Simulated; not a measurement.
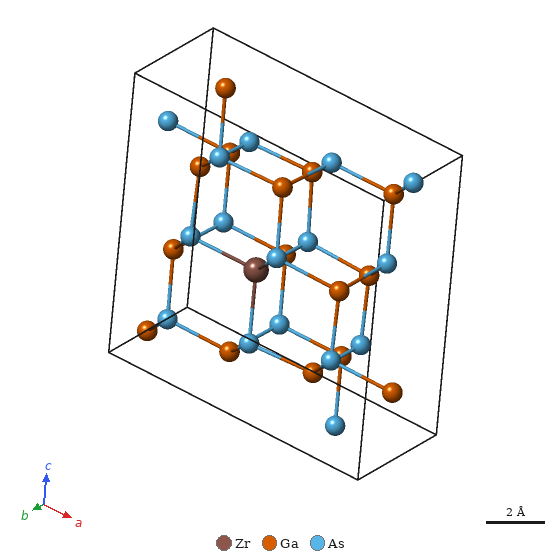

Drawn in the ball-and-stick manner and seen from a general direction. The wireframe shows the supercell. The host is GaAs, in a cell of 32 sites, and the cell carries a charge of +1.

### Identify the point defect.

Zirconium on a gallium site (a substitutional impurity). It is bonded to four As in a tetrahedral arrangement at about 2.6 Å.

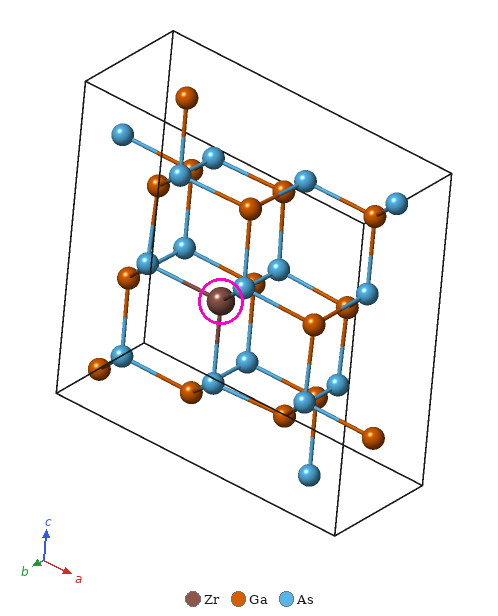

The same cell with a ring at the defect's site.

The atoms were relaxed in the host's cell with DFT PBEsol, scalar-relativistic, plane waves, PAW.

Time and hardware: the PBEsol relaxation behind this (32 atoms in its input) needed 41 s of wall time on 8 threads of Arm Neoverse V1, with a peak memory of 2.3 GiB. The machine was shared, and the program was a development build.
